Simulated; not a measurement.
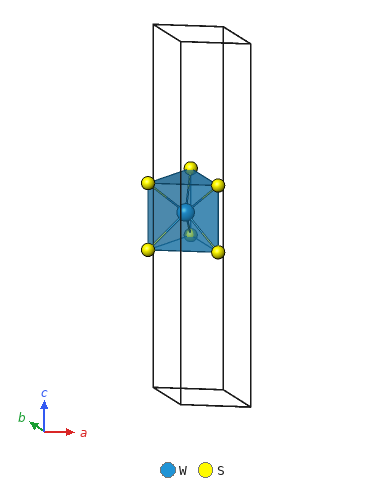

Structure drawing (polyhedral), viewed from the side at a slight tilt. Atoms at the boundary of the simulation cell (the box) are drawn once for each face, edge or corner they touch. A few atoms beyond the faces are included.

WS2, a = 3.18 Å, b = 3.13 Å, c = 16.95 Å, α = 90.00°, β = 90.00°, γ = 120.50°.

Computational set-up: DFT r2SCAN, scalar-relativistic, plane waves, PAW, plane-wave cutoff 500 eV, 12×12×2 k-mesh, Gaussian smearing of 0.05 eV, no spin polarisation.

Question: What does the calculation say: metal or gapped?

Answer: A semiconductor at this level, with a gap of 2.04 eV on the k-mesh (the true edges may lie between mesh points, so the gap can be somewhat smaller).

Origin of the cell: a structure listed in the Materials Project. The cell was then strained or its atoms displaced on purpose. The program was used for an electronic-structure calculation on it.

Timing: the r2SCAN single point behind this (3 atoms in its input) took 71 s of wall time on one thread of Intel Xeon at 2.5 GHz (Skylake/Cascade Lake), with a peak memory of 0.73 GiB. The host was shared, and the program was a development build.
